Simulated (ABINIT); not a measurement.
# Si (P6_3/mmc) in ABINIT: further runs

One crystal, Si, is run at these levels: LDA; tasks: G0W0 quasiparticle levels.

Program: ABINIT 10.8.3 (patched build). These are calculated values, not measurements. Logs are shortened: lines on timing, memory, paths and dates and some standing lists are left out, and cuts for length are marked. The log counts tension as positive stress, the text compression.

### Step 1. Starting point

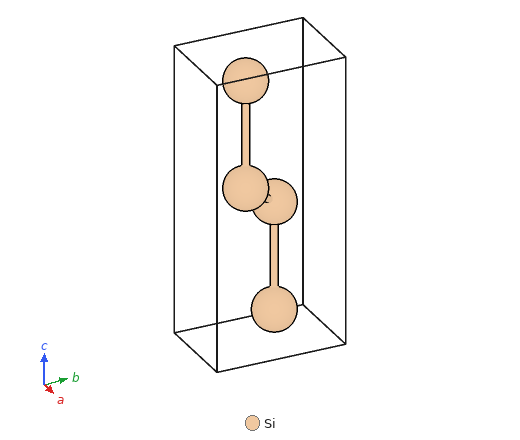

The structure, seen slightly off an axis (silicon light orange).

This isn't the form of Si at room conditions, which is diamond.

### Step 2. G0W0 quasiparticle levels, LDA

run.abi

```
# Datasets
ndtset 4

# Pseudopotentials
pp_dirpath "./"
pseudos "Si.hgh"

# Structure
acell 3*1.0
rprim
     7.2401406968     0.0000000000     0.0000000000
    -3.6200703485     6.2701457705     0.0000000000
     0.0000000000     0.0000000000    11.9669212312
ntypat 1
znucl 14
natom 4
typat 1 1 1 1
xred
            2/3            1/3   0.9369905000
            1/3            2/3   0.4369905000
            2/3            1/3   0.5630095000
            1/3            2/3   0.0630095000

# Plane-wave basis
ecut 14.0

# k points
kptopt 1
ngkpt 5 5 2
nshiftk 1
shiftk 0.0 0.0 0.0
istwfk *1

# Exchange and correlation
ixc 7

# Bands and occupations
occopt 1

# SCF cycle
nstep 80
diemac 6.0

# Output
iomode 3
prteig 0
prtebands 0

# Dataset 1: ground state
nband1 8
tolvrs1 1.0e-12
prtden1 1
prtwf1 0

# Dataset 2: empty bands at fixed density
iscf2 -2
getden2 1
nband2 74
nbdbuf2 6
tolwfr2 1.0e-12
nstep2 120
prtden2 0

# Dataset 3: screening
optdriver3 3
getwfk3 2
nband3 68
ecuteps3 4.0
ecutwfn3 14.0
inclvkb3 2
ppmodel3 2
nfreqim3 0

# Dataset 4: self-energy
optdriver4 4
getwfk4 2
nband4 68
ecuteps4 4.0
ecutsigx4 14.0
ecutwfn4 14.0
symsigma4 1
getscr4 3
getden4 1
ppmodel4 2
gw_qprange4 0
```

Potentials or basis: HGH LDA.

Started as:

```bash
abinit run.abi > log 2>&1
```

run.abo:

```text
.Version 10.8.3 of ABINIT
 DATASET    1 : space group P6_3/m m c (#194); Bravais hP (primitive hexag.)
================================================================================
 Values of the parameters that define the memory need for DATASET  1.
     intxc =       0    ionmov =       0      iscf =       7    lmnmax =       3
     lnmax =       3     mgfft =      45  mpssoang =       2    mqgrid =    3001
     natom =       4  nloc_mem =       1    nspden =       1   nspinor =       1
    nsppol =       1      nsym =      24    n1xccc =       0    ntypat =       1
    occopt =       1   xclevel =       1
       mpw =        1370          nfft =       32805          nkpt =          10
================================================================================
================================================================================
[... 25 lines left out ...]
 DATASET    4 : space group P6_3/m m c (#194); Bravais hP (primitive hexag.)
================================================================================
 Values of the parameters that define the memory need for DATASET  4.
     intxc =       0    ionmov =       0      iscf =       7    lmnmax =       3
     lnmax =       3     mgfft =      45  mpssoang =       2    mqgrid =    3001
     natom =       4  nloc_mem =       1    nspden =       1   nspinor =       1
    nsppol =       1      nsym =      24    n1xccc =       0    ntypat =       1
    occopt =       1   xclevel =       1
       mpw =        1370          nfft =       32805          nkpt =          10
================================================================================
================================================================================

--------------------------------------------------------------------------------
------------- Echo of variables that govern the present computation ------------
--------------------------------------------------------------------------------
 -outvars: echo values of preprocessed input variables --------
            acell      1.0000000000E+00  1.0000000000E+00  1.0000000000E+00 Bohr
              amu      2.80855000E+01
           diemac      6.00000000E+00
             ecut      1.40000000E+01 Hartree
          ecuteps1     0.00000000E+00 Hartree
          ecuteps2     0.00000000E+00 Hartree
          ecuteps3     4.00000000E+00 Hartree
          ecuteps4     4.00000000E+00 Hartree
         ecutsigx1     0.00000000E+00 Hartree
         ecutsigx2     0.00000000E+00 Hartree
         ecutsigx3     0.00000000E+00 Hartree
         ecutsigx4     1.40000000E+01 Hartree
          ecutwfn1     0.00000000E+00 Hartree
          ecutwfn2     0.00000000E+00 Hartree
          ecutwfn3     1.40000000E+01 Hartree
          ecutwfn4     1.40000000E+01 Hartree
           getden1          0
           getden2          1
           getden3          0
           getden4          1
           getscr1          0
           getscr2          0
           getscr3          0
           getscr4          3
           getwfk1          0
           getwfk2          0
           getwfk3          2
           getwfk4          2
             iscf1          7
             iscf2         -2
             iscf3          7
             iscf4          7
              ixc           7
           jdtset        1    2    3    4
         kptrlatt        5    0    0      0    5    0      0    0    2
          kptrlen      2.39338425E+01
            natom           4
            nband1          8
            nband2         74
            nband3         68
            nband4         68
           nbdbuf1          0
           nbdbuf2          6
           nbdbuf3          0
           nbdbuf4          0
           ndtset           4
          nfreqim1         -1
          nfreqim2         -1
          nfreqim3          0
          nfreqim4         -1
            ngfft          27      27      45
             nkpt          10
           npweps1          0
           npweps2          0
           npweps3        209
           npweps4        209
          npwsigx1          0
          npwsigx2          0
          npwsigx3          0
          npwsigx4       1341
            nstep1         80
            nstep2        120
            nstep3         80
            nstep4         80
             nsym          24
           ntypat           1
        optdriver1          0
        optdriver2          0
        optdriver3          3
        optdriver4          4
          ppmodel1          1
          ppmodel2          1
          ppmodel3          2
          ppmodel4          2
[... 508 lines left out ...]
 Number of points in the irreducible wedge :    10
 Reduced coordinates and weights :

     1)     0.00000000E+00  0.00000000E+00  0.00000000E+00       0.02000
     2)     2.00000000E-01  0.00000000E+00  0.00000000E+00       0.12000
     3)     4.00000000E-01  0.00000000E+00  0.00000000E+00       0.12000
     4)     2.00000000E-01  2.00000000E-01  0.00000000E+00       0.12000
     5)     4.00000000E-01  2.00000000E-01  0.00000000E+00       0.12000
     6)     0.00000000E+00  0.00000000E+00  5.00000000E-01       0.02000
     7)     2.00000000E-01  0.00000000E+00  5.00000000E-01       0.12000
     8)     4.00000000E-01  0.00000000E+00  5.00000000E-01       0.12000
     9)     2.00000000E-01  2.00000000E-01  5.00000000E-01       0.12000
    10)     4.00000000E-01  2.00000000E-01  5.00000000E-01       0.12000

 Together with 24 symmetry operations and time-reversal symmetry
 yields    50 points in the full Brillouin Zone.

 ==== Q-mesh for screening function ====
 Number of points in the irreducible wedge :    10
 Reduced coordinates and weights :

     1)     0.00000000E+00  0.00000000E+00  0.00000000E+00       0.02000
     2)     2.00000000E-01  0.00000000E+00  0.00000000E+00       0.12000
     3)     4.00000000E-01  0.00000000E+00  0.00000000E+00       0.12000
     4)     2.00000000E-01  2.00000000E-01  0.00000000E+00       0.12000
     5)     4.00000000E-01  2.00000000E-01  0.00000000E+00       0.12000
     6)     0.00000000E+00  0.00000000E+00  5.00000000E-01       0.02000
     7)     2.00000000E-01  0.00000000E+00  5.00000000E-01       0.12000
     8)     4.00000000E-01  0.00000000E+00  5.00000000E-01       0.12000
     9)     2.00000000E-01  2.00000000E-01  5.00000000E-01       0.12000
    10)     4.00000000E-01  2.00000000E-01  5.00000000E-01       0.12000

 Together with 24 symmetry operations and time-reversal symmetry
 yields    50 points in the full Brillouin Zone.

 vcoul_init : cutoff-mode = AUXILIARY_FUNCTION
 q-points for optical limit:   1
     1)      0.000010    0.000020    0.000030
 setmesh: FFT mesh size selected  =    27x   27x   48
          total number of points  =        34992

 Number of electrons calculated from density =   16.0000; Expected =   16.0000
 average of density, n =  0.029452
 r_s =    2.0088
 omega_plasma =   16.5543 [eV]

 === KS Band Gaps ===
  >>>> For spin  1
   Minimum direct gap =   0.9176 [eV], located at k-point      :   0.0000  0.0000  0.0000
   Fundamental gap    =   0.4598 [eV], Top of valence bands at :   0.0000  0.0000  0.0000
                                       Bottom of conduction at :   0.4000  0.0000  0.0000
 SIGMA fundamental parameters:
 PLASMON POLE MODEL  2
 number of plane-waves for SigmaX                 1341
 number of plane-waves for SigmaC and W            209
 number of plane-waves for wavefunctions          1341
 number of bands                                    68
 number of independent spin polarizations            1
 number of spinorial components                      1
 number of k-points in IBZ                          10
 number of q-points in IBZ                          10
 number of symmetry operations                      24
 number of k-points in BZ                           50
 number of q-points in BZ                           50
 number of frequencies for dSigma/dE                 9
 frequency step for dSigma/dE [eV]                0.25
 number of omega for Sigma on real axis              0
 max omega for Sigma on real axis  [eV]           0.00
 zcut for avoiding poles [eV]                     0.10

 EPSILON^-1 parameters (SCR file):
 dimension of the eps^-1 matrix on file            209
 dimension of the eps^-1 matrix used               209
 number of plane-waves for wavefunctions          1341
 number of bands                                    68
 number of q-points in IBZ                          10
 number of frequencies                               2
 number of real frequencies                          1
 number of imag frequencies                          1

 matrix elements of self-energy operator (all in [eV])

 Perturbative Calculation

--- !SelfEnergy_ee
iteration_state: {dtset: 4, }
kpoint     : [   0.000,    0.000,    0.000, ]
spin       : 1
KS_gap     :    0.918
QP_gap     :    1.566
Delta_QP_KS:    0.649
data: !SigmaeeData |
     Band     E0 <VxcDFT>   SigX SigC(E0)      Z dSigC/dE  Sig(E)    E-E0       E
        7   7.238 -11.359 -12.930   1.059   0.784  -0.275 -11.760  -0.402   6.836
        8   7.238 -11.359 -12.930   1.059   0.784  -0.275 -11.760  -0.402   6.836
        9   8.156 -10.113  -6.070  -3.731   0.792  -0.263  -9.866   0.247   8.403
...

--- !SelfEnergy_ee
iteration_state: {dtset: 4, }
kpoint     : [   0.400,    0.000,    0.000, ]
spin       : 1
KS_gap     :    1.799
QP_gap     :    2.459
Delta_QP_KS:    0.661
data: !SigmaeeData |
     Band     E0 <VxcDFT>   SigX SigC(E0)      Z dSigC/dE  Sig(E)    E-E0       E
        8   5.899 -11.015 -13.120   1.498   0.779  -0.284 -11.488  -0.473   5.426
        9   7.698  -9.226  -5.384  -3.607   0.797  -0.254  -9.039   0.187   7.885
...

== END DATASET(S) ==============================================================
================================================================================

 -outvars: echo values of variables after computation  --------
            acell      1.0000000000E+00  1.0000000000E+00  1.0000000000E+00 Bohr
           etotal1    -1.5863730627E+01
           etotal3     0.0000000000E+00
           etotal4     0.0000000000E+00
            fcart1    -5.5785764447E-29  2.4692743358E-28  1.3172338523E-03
                      -7.4381019262E-29 -3.2207926120E-28  1.3172338523E-03
                      -1.1157152889E-28 -8.5887802988E-29 -1.3172338523E-03
                       2.4173831260E-28  1.6103963060E-28 -1.3172338523E-03
            fcart3     0.0000000000E+00  0.0000000000E+00  0.0000000000E+00
                       0.0000000000E+00  0.0000000000E+00  0.0000000000E+00
                       0.0000000000E+00  0.0000000000E+00  0.0000000000E+00
                       0.0000000000E+00  0.0000000000E+00  0.0000000000E+00
            fcart4     0.0000000000E+00  0.0000000000E+00  0.0000000000E+00
                       0.0000000000E+00  0.0000000000E+00  0.0000000000E+00
                       0.0000000000E+00  0.0000000000E+00  0.0000000000E+00
                       0.0000000000E+00  0.0000000000E+00  0.0000000000E+00
            rprim      7.2401406968E+00  0.0000000000E+00  0.0000000000E+00
                      -3.6200703485E+00  6.2701457705E+00  0.0000000000E+00
                       0.0000000000E+00  0.0000000000E+00  1.1966921231E+01
           strten1     1.0035916723E-04  1.0035916726E-04  1.1503401150E-04
                       0.0000000000E+00  0.0000000000E+00 -1.5610329928E-14
           strten3     0.0000000000E+00  0.0000000000E+00  0.0000000000E+00
                       0.0000000000E+00  0.0000000000E+00  0.0000000000E+00
           strten4     0.0000000000E+00  0.0000000000E+00  0.0000000000E+00
                       0.0000000000E+00  0.0000000000E+00  0.0000000000E+00
           xangst      1.9156587289E+00  1.1060060828E+00  5.9336066503E+00
                      -3.5278632849E-11  2.2120121657E+00  2.7672956523E+00
                       1.9156587289E+00  1.1060060828E+00  3.5653263436E+00
                      -3.5278632849E-11  2.2120121657E+00  3.9901534565E-01
             xred      6.6666666667E-01  3.3333333333E-01  9.3699050000E-01
                       3.3333333333E-01  6.6666666667E-01  4.3699050000E-01
                       6.6666666667E-01  3.3333333333E-01  5.6300950000E-01
                       3.3333333333E-01  6.6666666667E-01  6.3009500000E-02
 Calculation completed.
```

Wall time 54 s (1 thread of Intel Xeon Platinum 8488C (Sapphire Rapids), shared host); peak memory 0.21 GiB.

Results:

* Band gap on the k mesh, mean-field level: 0.46 eV, indirect (least direct gap 0.92 eV)
* Quasiparticle gap: 1.05 eV
* Least direct quasiparticle gap: 1.57 eV

Quasiparticle levels (energies in eV):
| k | band | e ks | vxc | sigma x | sigma c | z | e qp |
| --- | --- | --- | --- | --- | --- | --- | --- |
| [0.0, 0.0, 0.0] | 7 | 7.238 | -11.359 | -12.93 | 1.059 | 0.784 | 6.836 |
| [0.0, 0.0, 0.0] | 8 | 7.238 | -11.359 | -12.93 | 1.059 | 0.784 | 6.836 |
| [0.0, 0.0, 0.0] | 9 | 8.156 | -10.113 | -6.07 | -3.731 | 0.792 | 8.403 |
| [0.4, 0.0, 0.0] | 8 | 5.899 | -11.015 | -13.12 | 1.498 | 0.779 | 5.426 |
| [0.4, 0.0, 0.0] | 9 | 7.698 | -9.226 | -5.384 | -3.607 | 0.797 | 7.885 |

Caveat: the k mesh is coarse (spacing up to 0.50 Å⁻¹), so the values aren't converged; the k mesh is coarse for a many-body step; the sums over empty bands aren't extrapolated, so the gap can lie some tenths of an eV under the converged one, most of all in nitrides and oxides; an odd mesh through Γ misses points on the zone boundary, where band edges often lie; HGH potentials are hard and often keep d shells in the core, so these values are rough.

(Continued in part 2 of 2.)
